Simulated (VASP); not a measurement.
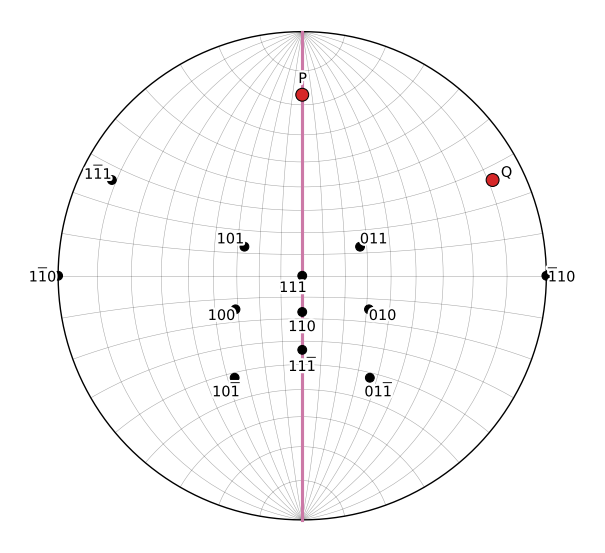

Stereographic projection of plane normals (upper hemisphere) centred on (1 1 1). Crystal: InAs, the geometry relaxed with VASP Kohn-Sham DFT of a periodic cell, BLYP with D3, VASP PAW PBE potentials, recommended in VASP. Symmetry computed with spglib at a tolerance of 0.002 Å; standard conventional cell.

a = 4.377 Å, b = 4.377 Å, c = 7.212 Å, α = 90.00°, β = 90.00°, γ = 120.00°.

Index the poles marked P, Q.

Answer. P is (0 0 1), in four indices (0 0 0 1), 73.1° from the centre; Q is (−1 1 1), in four indices (−1 1 0 1), 82.2° from the centre.

Which zone does the coloured great circle trace?

Answer. The zone [1 −1 0]: its poles satisfy h − k = 0.

What is the angle between the normals of (1 1 1) and (1 1 0), and what are their d_hkl = 1/|g|?

Answer. 16.9°; d = 2.094 Å and 2.189 Å.

The BLYP+D3 cell relaxation behind this (4 atoms in its input) needed 4.6 min on one MPI rank of Intel Xeon Platinum 8375C (Ice Lake). Launch command: `mpirun -np 1 vasp_std > vasp.out`. The host was shared with other jobs, which can slow a run.
